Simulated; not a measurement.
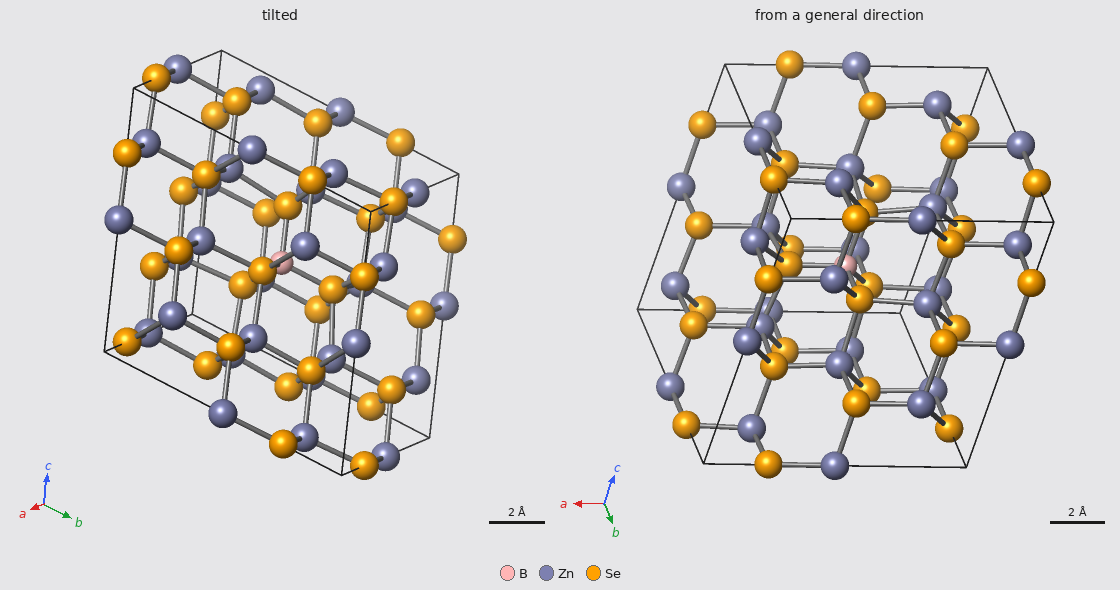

The figure gives a ball-and-stick picture of the atoms, viewed slightly off an axis and from a general direction. The supercell is outlined; an atom on or near a face, edge or corner is repeated at each equivalent position. The host is ZnSe, in a cell of 32 sites, and the cell carries a charge of +1.

**Which defect is modelled here, and what are its neighbours?**

Boron on a zinc site (a substitutional impurity). It is bonded to four Se in a tetrahedral arrangement at about 2.1 Å.

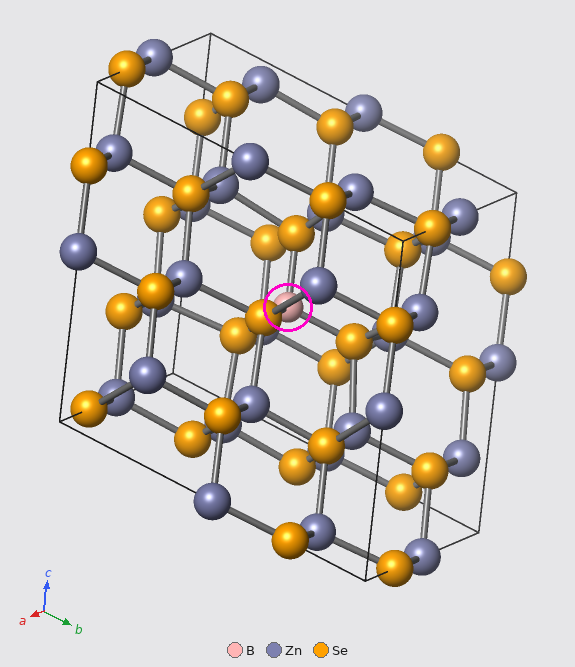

The same cell with a ring at the defect's site.

The atoms were relaxed in the host's cell with DFT PBE, scalar-relativistic, plane waves, PAW.

Timing: the PBE relaxation behind this (32 atoms in its input) took 42 s of wall time on 8 threads of Arm Neoverse V1, with a peak memory of 2.3 GiB. The machine was shared, and the program was a development build.
